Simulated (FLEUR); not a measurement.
## Energy of Rh along an even scaling of the cell

System: Rh (2 atoms in the cell).
Method: Kohn-Sham DFT of a periodic cell, LDA, all-electron, no spin polarisation (FLEUR MaX-R8.1 (later development tree)).

The 5 runs differ only in the geometry, by an even scaling of the cell at fixed fractional positions. The structure derives from a Materials Project entry.

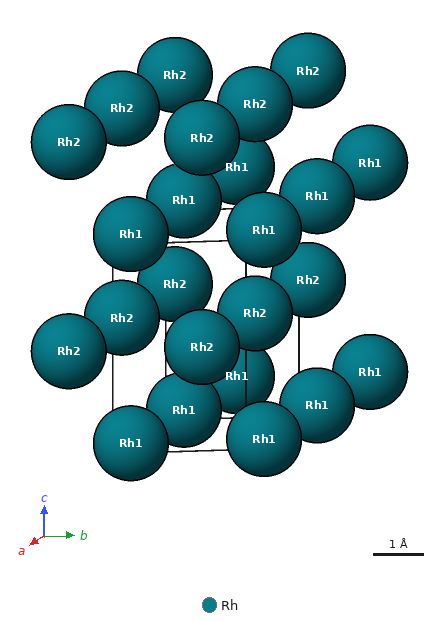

Figure 1. The structure of run 3 (spheres-only view of the cell of the calculation, repeated 3 × 2 × 2, seen slightly off an axis; atoms are numbered from 1 in the order of the input). An atom can appear more than once, as a periodic image.

## Input of run 3
```
<?xml version="1.0" encoding="UTF-8" standalone="no"?>
<fleurInput fleurInputVersion="0.39">
   <comment>
      Rh                                                                                                  
   </comment>
   <calculationSetup>
      <cutoffs Kmax="4.24" Gmax="13.2" GmaxXC="13.2" numbands="0"/>
      <scfLoop itmax="60" minDistance="0.00001" maxIterBroyd="15" imix="Anderson" alpha="0.05" precondParam="0.0" spinf="2.0" sdNocoIR="T"/>
      <coreElectrons ctail="T" frcor="F" kcrel="0" coretail_lmax="0"/>
      <xcFunctional name="vwn" relativisticCorrections="F"/>
      <magnetism jspins="1"/>
      <soc l_soc="F" theta="0.0" phi="0.0" spav="F"/>
      <expertModes spex="0" secvar="F"/>
      <geometryOptimization l_f="F" forcealpha="1.0" forcemix="BFGS" epsdisp="0.00001" epsforce="0.00001"/>
      <ldaU l_linMix="F" mixParam="0.05" spinf="1.0"/>
   </calculationSetup>
   <cell>
      <bzIntegration valenceElectrons="34.0" mode="hist" fermiSmearingEnergy="0.00183747">
         <kPointListSelection listName="default-1"/>
         <!-- k-points included here -->
         <xi:include xmlns:xi="http://www.w3.org/2001/XInclude" href="kpts.xml"> </xi:include>
      </bzIntegration>
      <!-- symmetry operations included here -->
      <xi:include xmlns:xi="http://www.w3.org/2001/XInclude" href="sym.xml"> </xi:include>
      <bulkLattice scale="1.0000000000">
         <bravaisMatrix>
            <row-1>    5.1608024417804259     0.0000000000000000     0.0000000000000000</row-1>
            <row-2>   -2.5804012208902130     4.4693860185926972     0.0000000000000000</row-2>
            <row-3>    0.0000000000000000     0.0000000000000000     8.3686313558037284</row-3>
         </bravaisMatrix>
      </bulkLattice>
   </cell>
   <atomSpecies>
      <species name="Rhodium (Rh)" element="Rh" atomicNumber="45">
         <mtSphere radius="2.31" gridPoints="787" logIncrement="0.016"/>
         <atomicCutoffs lmax="10" lnonsphr="10"/>
         <electronConfig flipSpins="F">
            <coreConfig>(1s1/2) (2s1/2) (2p1/2) (2p3/2) (3s1/2) (3p1/2) (3p3/2) (3d3/2) (3d5/2)</coreConfig>
            <valenceConfig>(4s1/2) (4p1/2) (4p3/2) (5s1/2) (4d3/2) (4d5/2)</valenceConfig>
            <stateOccupation state="(5s1/2)" spinUp="0.500000" spinDown="0.500000"/>
            <stateOccupation state="(4d3/2)" spinUp="1.600000" spinDown="1.600000"/>
            <stateOccupation state="(4d5/2)" spinUp="2.400000" spinDown="2.400000"/>
         </electronConfig>
         <energyParameters s="5" p="5" d="4" f="4"/>
         <lo type="SCLO" l="0" n="4" eDeriv="0"/>
         <lo type="SCLO" l="1" n="4" eDeriv="0"/>
         <lo type="SCLO" l="1" n="4" eDeriv="1"/>
         <lo type="SCLO" l="2" n="4" eDeriv="2"/>
         <lo type="SCLO" l="3" n="4" eDeriv="2"/>
      </species>
   </atomSpecies>
   <atomGroups>
      <atomGroup species="Rhodium (Rh)">
         <relPos label="                   1">1.000/3.000 -1.000/3.000 1.000/4.000</relPos>
         <relPos label="                   2">-1.000/3.000 1.000/3.000 -1.000/4.000</relPos>
         <force calculate="T" relaxXYZ="TTT"/>
      </atomGroup>
   </atomGroups>
   <output dos="F" band="F" slice="F">
      <checks vchk="F" cdinf="F"/>
      <bandDOS minEnergy="-.5*Htr" maxEnergy="0.5*Htr" sigma="0.015" storeEVData="T"/>
      <vacuumDOS vacdos="F" integ="F" star="F" nstars="0" locx1="0.0" locy1="0.0" locx2="0.0" locy2="0.0" nstm="0" tworkf="0.0"/>
      <unfoldingBand unfoldBand="F" supercellX="1" supercellY="1" supercellZ="1"/>
      <plotting iplot="0" polar="F">
         <plot TwoD="T" vec1="  1.0  0.0  0.0" vec2="  0.0  1.0  0.0" vec3="  0.0  0.0  1.0" zero="  0.0  0.0  0.0" file="plot"/>
      </plotting>
      <chargeDensitySlicing numkpt="0" minEigenval="0.0" maxEigenval="0.0" nnne="0" pallst="F"/>
      <specialOutput eonly="F"/>
      <moessbauerParams electricFieldGradient="T" isomerShift="T" coreHyperfine="T" valenceHyperfine="T"/>
      <magneticCircularDichroism mcd="F" energyLo="-10.0" energyUp="0.0"/>
   </output>
  <!-- We include the file relax.xml here to enable relaxations (see documentation) -->
  <xi:include xmlns:xi="http://www.w3.org/2001/XInclude" href="relax.xml"> <xi:fallback/> </xi:include>
</fleurInput>
```

Command:
```bash
inpgen -f crystal.txt -profile fastHighL; fleur_MPI
```

Lattice vectors (Å) and fractional positions of run 3:
```
   2.730979    0.000000    0.000000
  -1.365490    2.365097    0.000000
   0.000000    0.000000    4.428489
Rh  0.333333  0.666667  0.250000
Rh  0.666667  0.333333  0.750000
```

Run 2 has the same physical settings and fractional positions; its lattice vectors (Å) are:
```
   2.694069    0.000000    0.000000
  -1.347035    2.333133    0.000000
   0.000000    0.000000    4.368637
```

## Results, with one run withheld

| run | volume per atom (Å³) | free energy per atom, from the lowest run given (meV) |
| --- | --- | --- |
| 1 | 13.444 | 0.00 |
| 2 | 13.730 | ? |
| 3 | 14.302 | 65.85 |
| 4 | 14.874 | 149.46 |
| 5 | 15.160 | 200.21 |

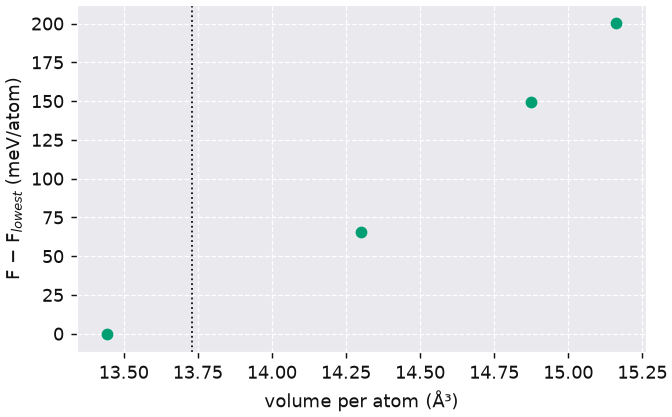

Figure 2. Free energy per atom of the runs given; the dotted line marks run 2.

Estimate the energy of run 2 from the others.

A quadratic polynomial in V^(−2/3) (the Birch–Murnaghan form), fitted to the 4 runs given, misses them by at most 0.23 meV per atom. With x = V^(−2/3) − 0.16880 Å⁻², it reads F = 80.775 − 16859 x + 8.484e+05 x² (meV per atom). At run 2 it gives 12.95 meV per atom, and the run itself gives 12.46. The fit has no minimum inside this range.

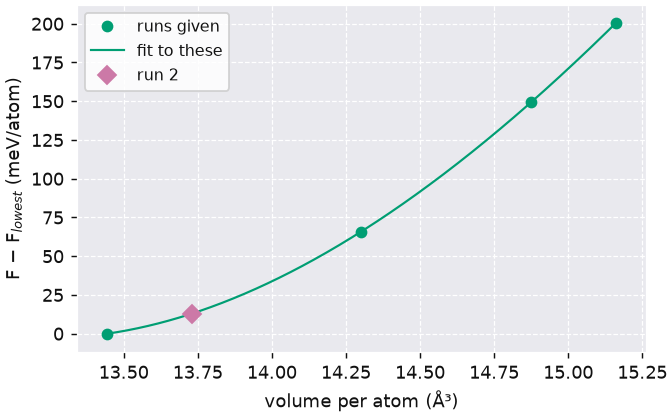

Figure 3. The fit and the withheld run.

## Output (run 2)
```
Welcome to FLEUR        (www.flapw.de)
      MaX-Release 8.1          (www.max-centre.eu)

 ========== k-point set info ==========
 Selected k-point list: default-1
 k-point list type: mesh
 11 x 11 x 6
 Number of k points: 64

 ------------Calculation Setup---------------------------
 Number of MPI-tasks      :            1
 Number of PE/node        :            1
 Number of OMP-threads    :            1
 Most efficient MPI parallelization for:
           1           2           4           8          16          32          64
 Additional eigenvalue parallelization possible
 Number of basis functions:          322
 Approximate size of matrices (H+S) per k-point:         0.002 GB
 --------------------------------------------------------

 Iteration:     1   Distance:      17.83020944 me/bohr^3

 Iteration:     2   Distance:      15.52945299 me/bohr^3

 Iteration:     3   Distance:       4.99842380 me/bohr^3

 Iteration:     4   Distance:       2.63177744 me/bohr^3

 Iteration:     5   Distance:       1.56861999 me/bohr^3

 Iteration:     6   Distance:       0.12808488 me/bohr^3

 Iteration:     7   Distance:       0.06911860 me/bohr^3

 Iteration:     8   Distance:       0.00397244 me/bohr^3

 Iteration:     9   Distance:       0.00755145 me/bohr^3

 Iteration:    10   Distance:       0.00100588 me/bohr^3

 Iteration:    11   Distance:       0.00011722 me/bohr^3

 Iteration:    12   Distance:       0.00027822 me/bohr^3

 Iteration:    13   Distance:       0.00001045 me/bohr^3

 Iteration:    14   Distance:       0.00000299 me/bohr^3

 ********************************************************************
 Run finished successfully
 Stop message:
   all done
 ********************************************************************
```

Time and hardware: 5 timed runs behind this (LDA equation of state; inputs of 2 atoms) took 33 to 41 s of wall time each (median 34 s), on one thread of Intel Xeon at 2.7 GHz. The hosts were shared with other jobs, which can slow a run.
